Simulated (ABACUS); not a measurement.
**Single-point calculation of TiO2 (part 2 of 2)**

The same run, continued: TiO2 (P1, 6 atoms in the cell); Kohn-Sham DFT of a periodic cell, PBE, PseudoDojo NC SR 0.4.1 PBE standard, no spin polarisation (ABACUS 3.10.1); cutoff 1142.88 eV, 6×6×9 k-mesh, fermi-dirac of 0.05 eV. The structure derives from a Materials Project entry. It belongs to a series of runs on one base structure; here: atoms moved at random by about 0.05 A.

Geometry of the input (Å; fractional positions):
```
4.5998  0.0000  0.0000
0.0000  4.5998  0.0000
0.0000  0.0000  2.9592
Ti -0.0072  0.0076  0.4974
Ti 0.4919  0.5106  -0.0035
O  0.3065  0.3035  0.4964
O  0.1893  0.8078  0.0049
O  0.7955  0.1942  0.0070
O  0.6991  0.7057  0.5099
```

**Output, continued**
```
----------------------------------------------------------
 E_KohnSham     -370.4183910140      -5039.8007617828
 E_Harris       -371.0073725588      -5047.8142668082
 E_Fermi        0.7437119065         10.1187195987
----------------------------------------------------------

 PW ALGORITHM --------------- ION=   1  ELEC=   7--------------------------------

 Density error is 0.000511920227202
                          Error Threshold = 9.38947359263e-06
----------------------------------------------------------
     Energy           Rydberg                 eV
----------------------------------------------------------
 E_KohnSham     -370.4189994530      -5039.8090400195
 E_Harris       -370.5992122326      -5042.2609606745
 E_Fermi        0.7383895136         10.0463047290
----------------------------------------------------------

 PW ALGORITHM --------------- ION=   1  ELEC=   8--------------------------------

 Density error is 0.000487172180411
                          Error Threshold = 1.06650047334e-06
----------------------------------------------------------
     Energy           Rydberg                 eV
----------------------------------------------------------
 E_KohnSham     -370.4191025233      -5039.8104423624
 E_Harris       -370.2847126937      -5037.9819749275
 E_Fermi        0.7362880154         10.0177123783
----------------------------------------------------------

 PW ALGORITHM --------------- ION=   1  ELEC=   9--------------------------------

 Density error is 0.000128408326957
                          Error Threshold = 1.01494204252e-06
----------------------------------------------------------
     Energy           Rydberg                 eV
----------------------------------------------------------
 E_KohnSham     -370.4191222641      -5039.8107109505
 E_Harris       -370.3586957478      -5038.9885660184
 E_Fermi        0.7363974467         10.0192012678
----------------------------------------------------------

 PW ALGORITHM --------------- ION=   1  ELEC=  10--------------------------------

 Density error is 7.93882047764e-05
                          Error Threshold = 2.67517347828e-07
----------------------------------------------------------
     Energy           Rydberg                 eV
----------------------------------------------------------
 E_KohnSham     -370.4191032012      -5039.8104515862
 E_Harris       -370.3618894095      -5039.0320180153
 E_Fermi        0.7364297734         10.0196410950
----------------------------------------------------------

 PW ALGORITHM --------------- ION=   1  ELEC=  11--------------------------------

 Density error is 5.15458587637e-06
                          Error Threshold = 1.65392093284e-07
----------------------------------------------------------
     Energy           Rydberg                 eV
----------------------------------------------------------
 E_KohnSham     -370.4191118773      -5039.8105696309
 E_Harris       -370.4126045168      -5039.7220324484
 E_Fermi        0.7362033090         10.0165598894
----------------------------------------------------------

 PW ALGORITHM --------------- ION=   1  ELEC=  12--------------------------------

 Density error is 1.31478324475e-06
                          Error Threshold = 1.07387205758e-08
----------------------------------------------------------
     Energy           Rydberg                 eV
----------------------------------------------------------
 E_KohnSham     -370.4191141902      -5039.8106010994
 E_Harris       -370.4239699142      -5039.8766666143
 E_Fermi        0.7363887179         10.0190825060
----------------------------------------------------------

 PW ALGORITHM --------------- ION=   1  ELEC=  13--------------------------------

 Density error is 2.46988967297e-07
                          Error Threshold = 2.7391317599e-09
----------------------------------------------------------
     Energy           Rydberg                 eV
----------------------------------------------------------
 E_KohnSham     -370.4191142478      -5039.8106018827
 E_Harris       -370.4211773880      -5039.8386723460
 E_Fermi        0.7363262203         10.0182321835
----------------------------------------------------------

 PW ALGORITHM --------------- ION=   1  ELEC=  14--------------------------------

 Density error is 2.67109155242e-08
                          Error Threshold = 5.14560348535e-10
----------------------------------------------------------
     Energy           Rydberg                 eV
----------------------------------------------------------
 E_KohnSham     -370.4191142949      -5039.8106025235
 E_Harris       -370.4186164438      -5039.8038289118
 E_Fermi        0.7362826719         10.0176396768
----------------------------------------------------------

 PW ALGORITHM --------------- ION=   1  ELEC=  15--------------------------------

 Density error is 8.06775762366e-10
                          Error Threshold = 5.56477406755e-11
----------------------------------------------------------
     Energy           Rydberg                 eV
----------------------------------------------------------
 E_KohnSham     -370.4191142998      -5039.8106025901
 E_KS(sigma->0) -370.4191142997      -5039.8106025899
 E_Harris       -370.4191319258      -5039.8108424039
 E_band         -28.8252967387       -392.1882821869
 E_one_elec     -123.3336851492      -1678.0408733670
 E_Hartree      85.4162278757        1162.1474007763
 E_xc           -68.3173641605       -929.5054249243
 E_Ewald        -264.1842928657      -3594.4117050746
 E_entropy(-TS) -0.0000000000        -0.0000000006
 E_descf        0.0000000000         0.0000000000
 E_exx          0.0000000000         0.0000000000
 E_Fermi        0.7362942756         10.0177975526
----------------------------------------------------------

 charge density convergence is achieved
 final etot is -5039.8106026 eV
 EFERMI = 10.017797553 eV

 STATE ENERGY(eV) AND OCCUPATIONS    NSPIN == 1
 1/41 kpoint (Cartesian) = 0.0000 0.0000 0.0000 (5521 pws)
       1       -47.8336     0.00617284
       2       -47.7004     0.00617284
       3       -24.1350     0.00617284
       4       -24.1061     0.00617284
       5       -23.9492     0.00617284
       6       -23.9394     0.00617284
       7       -23.9164     0.00617284
       8       -23.8210     0.00617284
       9       -9.02443     0.00617284
      10       -7.84737     0.00617284
      11       -7.15862     0.00617284
      12       -7.11633     0.00617284
      13        3.36326     0.00617284
      14        3.78698     0.00617284
      15        4.21318     0.00617284
      16        5.30663     0.00617284
      17        5.38113     0.00617284
      18        6.53646     0.00617284
      19        6.58101     0.00617284
      20        7.11517     0.00617284
      21        8.37807     0.00617284
      22        8.61641     0.00617284
      23        8.63633     0.00617284
      24        9.13604     0.00617284
      25        10.9767    2.89718e-11
      26        11.2646    9.14020e-14
      27        11.5310    4.43783e-16
      28        11.6236    6.96536e-17
      29        11.6854    2.02068e-17

 2/41 kpoint (Cartesian) = 0.036233 0.0000 0.0000 (5485 pws)
       1       -47.8334      0.0123457
       2       -47.7005      0.0123457
       3       -24.1283      0.0123457
       4       -24.0973      0.0123457
       5       -23.9495      0.0123457
       6       -23.9483      0.0123457
       7       -23.9242      0.0123457
       8       -23.8215      0.0123457
       9       -8.92635      0.0123457
      10       -7.85007      0.0123457
      11       -7.24508      0.0123457
      12       -7.16617      0.0123457
      13        3.54490      0.0123457
      14        3.89758      0.0123457
      15        4.39686      0.0123457
      16        5.31684      0.0123457
      17        5.40209      0.0123457
      18        6.37266      0.0123457
      19        6.51075      0.0123457
      20        7.12532      0.0123457
      21        8.12509      0.0123457
      22        8.23734      0.0123457
      23        8.42550      0.0123457
      24        9.03113      0.0123457
      25        11.1167    3.52240e-12
      26        11.4354    6.00737e-15
      27        11.7153    2.22578e-17
      28        11.7297    1.66669e-17
      29        11.8695    1.01920e-18

 3/41 kpoint (Cartesian) = 0.072466 0.0000 0.0000 (5470 pws)
       1       -47.8332      0.0123457
       2       -47.7007      0.0123457
       3       -24.1132      0.0123457
       4       -24.0748      0.0123457
       5       -23.9737      0.0123457
       6       -23.9477      0.0123457
       7       -23.9413      0.0123457
       8       -23.8226      0.0123457
       9       -8.65408      0.0123457
      10       -7.95020      0.0123457
      11       -7.40140      0.0123457
      12       -7.26193      0.0123457
      13        3.94392      0.0123457
      14        4.15162      0.0123457
      15        4.97636      0.0123457
      16        5.33663      0.0123457
      17        5.44242      0.0123457
      18        6.01911      0.0123457
      19        6.27168      0.0123457
      20        7.11680      0.0123457
      21        7.20414      0.0123457
      22        7.84243      0.0123457
      23        8.22709      0.0123457
      24        8.73335      0.0123457
      25        11.3839    1.68164e-14
      26        11.6560    7.28389e-17
      27        11.9570    1.77044e-19
      28        12.1316    5.38765e-21
      29        12.1947    1.52486e-21

 4/41 kpoint (Cartesian) = 0.10870 0.0000 0.0000 (5502 pws)
       1       -47.8330     0.00617284
       2       -47.7009     0.00617284
       3       -24.1043     0.00617284
       4       -24.0579     0.00617284
       5       -23.9916     0.00617284
       6       -23.9519     0.00617284
       7       -23.9464     0.00617284
       8       -23.8231     0.00617284
       9       -8.29983     0.00617284
      10       -8.25472     0.00617284
      11       -7.41350     0.00617284
      12       -7.33862     0.00617284
      13        4.21696     0.00617284
      14        4.26365     0.00617284
      15        5.34086     0.00617284
      16        5.45657     0.00617284
      17        5.75580     0.00617284
      18        5.93748     0.00617284
      19        5.99401     0.00617284
      20        6.13254     0.00617284
      21        7.34733     0.00617284
      22        7.55609     0.00617284
      23        8.33447     0.00617284
      24        8.43936     0.00617284
      25        11.5347    4.11563e-16
      26        11.7011    1.47738e-17
      27        12.0848    6.86319e-21
      28        12.3030    8.74692e-23
      29        12.5992    2.33529e-25

 5/41 kpoint (Cartesian) = 0.0000 0.036233 0.0000 (5485 pws)
       1       -47.8334      0.0123457
       2       -47.7005      0.0123457
       3       -24.1283      0.0123457
       4       -24.0974      0.0123457
       5       -23.9495      0.0123457
       6       -23.9484      0.0123457
       7       -23.9241      0.0123457
       8       -23.8215      0.0123457
       9       -8.92657      0.0123457
      10       -7.84975      0.0123457
      11       -7.24602      0.0123457
      12       -7.16533      0.0123457
      13        3.54303      0.0123457
      14        3.90088      0.0123457
      15        4.39470      0.0123457
      16        5.32154      0.0123457
      17        5.39684      0.0123457
      18        6.37355      0.0123457
      19        6.51177      0.0123457
      20        7.12788      0.0123457
      21        8.11973      0.0123457
      22        8.22834      0.0123457
      23        8.43504      0.0123457
      24        9.03210      0.0123457
      25        11.1106    3.97484e-12
      26        11.4384    5.65196e-15
      27        11.7180    2.10823e-17
      28        11.7561    9.83825e-18
      29        11.8448    1.67015e-18

 6/41 kpoint (Cartesian) = 0.036233 0.036233 0.0000 (5492 pws)
       1       -47.8333      0.0123457
       2       -47.7006      0.0123457
       3       -24.1119      0.0123457
       4       -24.1089      0.0123457
       5       -23.9484      0.0123457
       6       -23.9424      0.0123457
       7       -23.9372      0.0123457
       8       -23.8219      0.0123457
       9       -8.84181      0.0123457
      10       -7.86172      0.0123457
      11       -7.36151      0.0123457
      12       -7.14919      0.0123457
      13        3.53742      0.0123457
      14        4.13247      0.0123457
      15        4.56032      0.0123457
      16        5.28788      0.0123457
      17        5.44127      0.0123457
      18        6.09440      0.0123457
      19        6.63477      0.0123457
      20        7.14859      0.0123457
      21        7.82324      0.0123457
      22        8.11095      0.0123457
      23        8.31280      0.0123457
      24        8.94780      0.0123457
      25        11.1244    3.01612e-12
      26        11.5145    1.23392e-15
      27        11.6112    1.78247e-16
      28        11.9171    3.92778e-19
      29        12.1224    6.47202e-21

[... levels at 35 further k points ...]

------------------------------------------------------------------------------------------
 TOTAL-FORCE (eV/Angstrom)
------------------------------------------------------------------------------------------
                       Ti1        -0.0425841701         0.0975071431         0.0119714382
                       Ti2         0.0511189117        -0.0851690148        -0.0290933927
                        O1         0.0741835337         0.4624689311         0.2541971860
                        O2         0.3413552506        -0.2173671057        -0.0014055563
                        O3         0.1574231319         0.3670221546        -0.0867329592
                        O4        -0.5814966577        -0.6244621082        -0.1489367160
------------------------------------------------------------------------------------------

----------------------------------------------------------------
 TOTAL-STRESS (KBAR)
----------------------------------------------------------------
        38.4809884651         1.7547578872        -3.0414319491
         1.7547578872        36.9349290805        -5.5229721190
        -3.0414319491        -5.5229721190        30.0978080533
----------------------------------------------------------------
 TOTAL-PRESSURE: 35.171242 KBAR

 --------------------------------------------
 !FINAL_ETOT_IS -5039.8106025901415705 eV
 --------------------------------------------
```

**Standard output**
```
ABACUS v3.10.1

               Atomic-orbital Based Ab-initio Computation at UStc

%%%%%%%%%%%%%%%%%%%%%%%%%%%%%%%%%%%%%%%%%%%%%%%%%%%%%%%%%%%%%%%%%%%%%%%%%%%%%%%%%%%%%%%%%%%%%%%%%%%%%%%%%
 Warning: the number of valence electrons in pseudopotential > 4 for Ti: [Ar] 3d2 4s2
 Pseudopotentials with additional electrons can yield (more) accurate outcomes, but may be less efficient.
 If you're confident that your chosen pseudopotential is appropriate, you can safely ignore this warning.
%%%%%%%%%%%%%%%%%%%%%%%%%%%%%%%%%%%%%%%%%%%%%%%%%%%%%%%%%%%%%%%%%%%%%%%%%%%%%%%%%%%%%%%%%%%%%%%%%%%%%%%%%

 UNIFORM GRID DIM        : 54 * 54 * 36
 UNIFORM GRID DIM(BIG)   : 54 * 54 * 36
 ---------------------------------------------------------
 Self-consistent calculations for electrons
 ---------------------------------------------------------
 SPIN    KPOINTS         PROCESSORS  THREADS
 1       164             4           4
 ---------------------------------------------------------
 Use plane wave basis
 ---------------------------------------------------------
 ELEMENT NATOM       XC
 Ti      2
 O       4
 ---------------------------------------------------------
 Initial plane wave basis and FFT box
 ---------------------------------------------------------
 -------------------------------------------
 SELF-CONSISTENT :
 -------------------------------------------
 START CHARGE      : atomic
 ITER       ETOT/eV          EDIFF/eV         DRHO
 DA1     -5.02183939e+03   0.00000000e+00   2.7318e+00
 DA2     -4.97711190e+03   4.47274891e+01   2.8797e+01
 DA3     -5.04084122e+03  -6.37293121e+01   7.5695e-01
 DA4     -5.03903339e+03   1.80783044e+00   4.5776e-01
 DA5     -5.03977264e+03  -7.39249775e-01   1.7043e-02
 DA6     -5.03980076e+03  -2.81254477e-02   4.5069e-03
 DA7     -5.03980904e+03  -8.27823672e-03   5.1192e-04
 DA8     -5.03981044e+03  -1.40234290e-03   4.8717e-04
 DA9     -5.03981071e+03  -2.68588091e-04   1.2841e-04
 DA10    -5.03981045e+03   2.59364349e-04   7.9388e-05
 DA11    -5.03981057e+03  -1.18044694e-04   5.1546e-06
 DA12    -5.03981060e+03  -3.14685515e-05   1.3148e-06
 DA13    -5.03981060e+03  -7.83293065e-07   2.4699e-07
 DA14    -5.03981060e+03  -6.40793602e-07   2.6711e-08
 DA15    -5.03981060e+03  -6.66519020e-08   8.0678e-10
----------------------------------------------------------------
 TOTAL-STRESS (KBAR)
----------------------------------------------------------------
        38.4809884651         1.7547578872        -3.0414319491
         1.7547578872        36.9349290805        -5.5229721190
        -3.0414319491        -5.5229721190        30.0978080533
----------------------------------------------------------------
 TOTAL-PRESSURE: 35.171242 KBAR
```

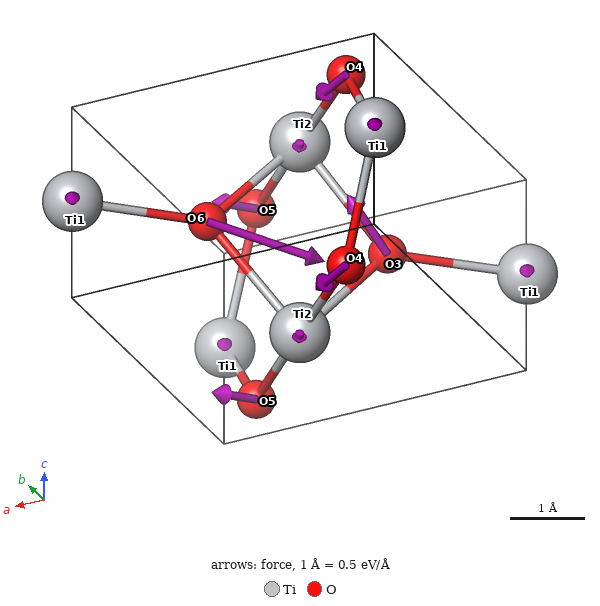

**Figure 1.** Forces on the atoms as pink arrows (ball-and-stick view of the cell of the calculation, seen at an oblique angle; atoms are numbered from 1 in the order of the input). The largest act on O6 (0.87 eV/Å); O3 (0.53 eV/Å); O5 (0.41 eV/Å); O4 (0.40 eV/Å). The geometry is not a stationary point of this energy.

**Summary**

- outcome: converged
- space group (tolerance 0.01 Å): P1 (1)
- electrons treated: 48
- free energy: −5039.8106 eV
- Fermi energy: 10.018 eV
- gap on the k-point mesh: 1.81 eV
- pressure: 3.52 GPa
- largest force (length of the vector): 0.866 eV/Å
- hardware: 4 threads of AMD EPYC (Zen 3), 16 GiB of memory available, shared host
